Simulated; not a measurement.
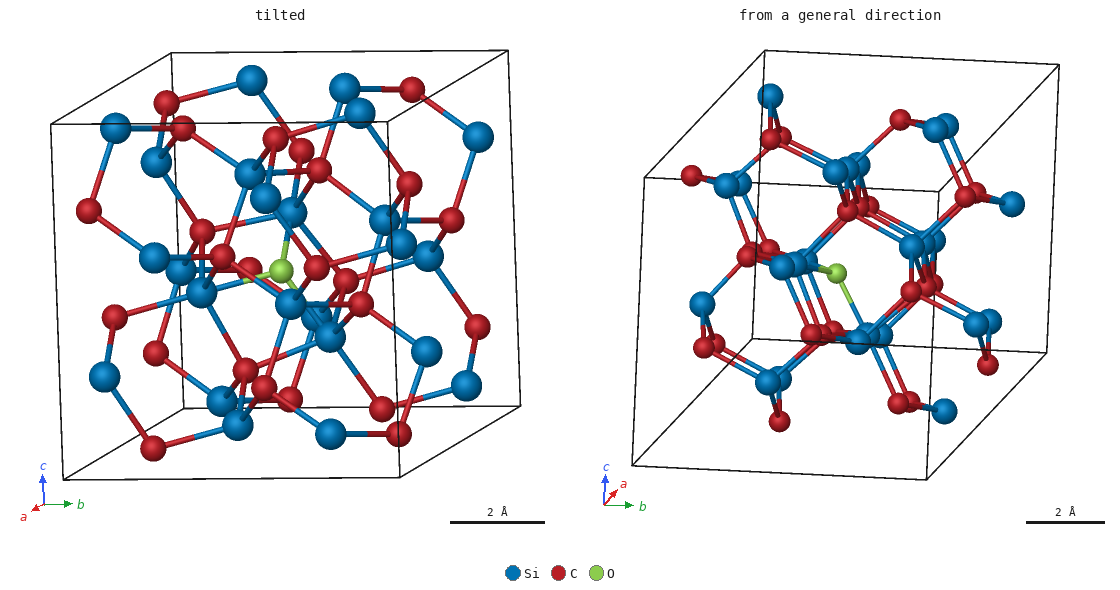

This ball-and-stick model is shown slightly off an axis and from a general direction. The supercell is drawn as a box. The host is SiC, in a cell of 48 sites, and the cell is neutral.

Where does the cell differ from the host, and how?

Answer. An interstitial oxygen atom. It is bonded to three Si in a trigonal pyramidal arrangement at about 1.8 Å.

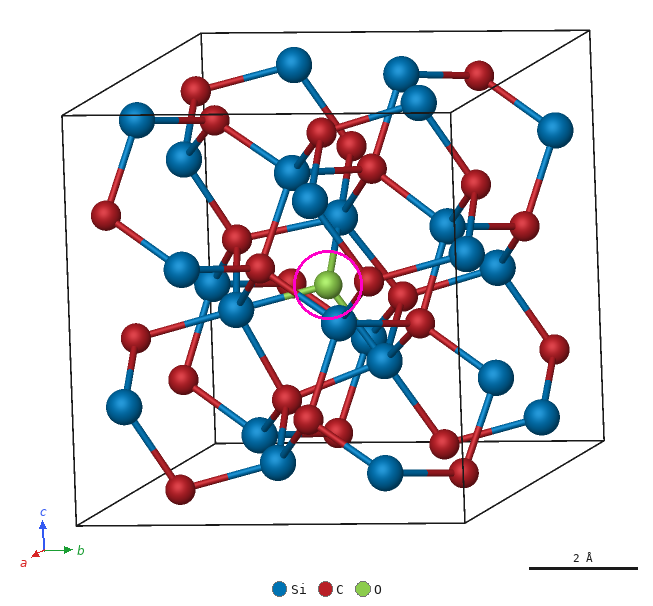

The same cell with a ring at the defect's site.

The atoms were relaxed in the host's cell with the program, DFT PBE, scalar-relativistic, plane waves, PAW.

The PBE relaxation behind this (49 atoms in its input) needed 2.1 min of wall time on 4 threads of Arm Neoverse V2, with a peak memory of 1.8 GiB. The machine was shared with other jobs. The program was a development build.
